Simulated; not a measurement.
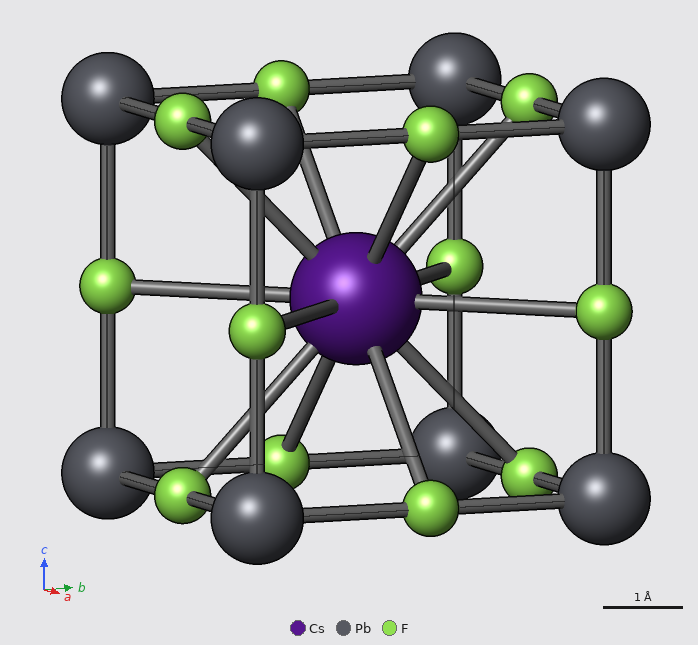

Crystal structure, ball-and-stick style, seen slightly off an axis. The conventional unit cell is outlined; an atom on or near a face, edge or corner is repeated at each equivalent position.

Cell dimensions are a = 4.834 Å, b = 4.834 Å, c = 4.834 Å, α = 90.00°, β = 90.00°, γ = 90.00°.

Question: What composition does the cell have?

Answer: CsPbF₃. The cell holds 1 Cs, 1 Pb, 3 F, counting shared atoms by their share.

Question: Name the space group.

Answer: Pm-3m (No. 221), with Cs on 1b, Pb on 1a and F on 3d.

Question: What is the name of this structure type?

Answer: Cubic perovskite.

Question: What is the topology of the bonding, in broad terms?

Answer: The bonds build a three-dimensional framework.

The structure comes from a structure listed in the Materials Project. Cell shown after relaxation with DFT, r2SCAN, plane waves, PAW.

The r2SCAN relaxation behind this (5 atoms in its input) needed 13 s (wall time) on 2 threads of AMD EPYC 7R13 (Zen 3), with a peak memory of 0.86 GiB. The host was shared, and the program was a development build.
